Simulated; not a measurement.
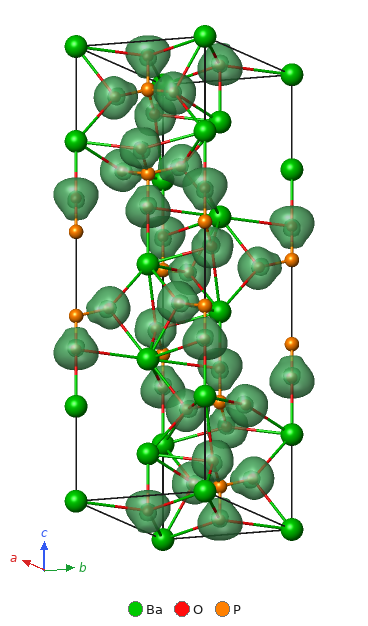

Ba3P2O8. Isosurface of the ELF at 0.7 (green), seen at an oblique angle. Core shells and regions of very low density are left out. Sticks mark near contacts.

Space group R-3m.

Level of theory: DFT, PAW plane waves, PBEsol.

Identify the bonds, lone pairs and shells in this picture.

Answer. At this value the surface marks out 24 regions on O in which the atom's valence shell and bonds are merged, counted in one cell of 39 atoms. Any copies at cell faces, edges or corners count once. Along the contacts the grid gives the following. P–O (1.54 Å): the ELF peaks at about 0.85 between the atoms. Ba–O (2.61 Å): the ELF is about 0.20 at the midpoint: a largely ionic contact.

Metal or insulator at this level of theory?

Answer. It is gapped, with a Kohn–Sham gap of 5.4 eV at the computed k-points (the band edges may lie off the mesh, which would make the gap smaller).

Time and hardware: the run behind this (13 atoms in its input) took 57 s of wall time on 2 threads of Arm Neoverse V2. The host was shared with other jobs. The program was a development build.
